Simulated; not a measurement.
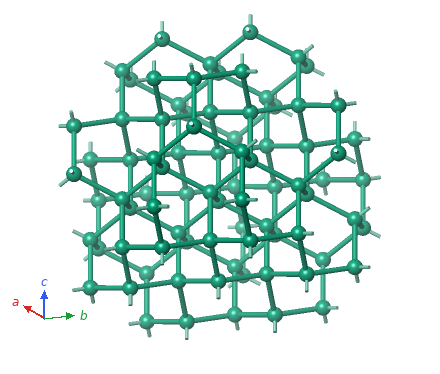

The picture shows a finite piece of the underlying net of a crystal structure, nodes on the atoms' positions. Nodes are coloured by topological kind. Short stubs are edges that leave the cut-out.

> Describe the net.

A uninodal 4-connected, three-periodic net. It is the lon net, known from lonsdaleite, wurtzite and tridymite.

> Give point symbol and coordination sequence.

6^6, sequence 4, 12, 25, 44.

Where the net comes from. System AlAs (space group P6_3mc, No. 186); source of the atomic positions: the geometry relaxed in a fixed cell with the program, DFT PBE, scalar-relativistic, plane waves, PAW. Bonds are taken as Al–As below 2.8 Å; no other contact counts. The graph is simplified in the usual way: terminal and isolated atoms are pruned, two-connected atoms become edges. Al and As are 4-connected nodes.

Timing: the PBE relaxation behind this (4 atoms in its input) needed 10 s on one thread of Arm Neoverse V2. The host was shared, and the program was a development build.
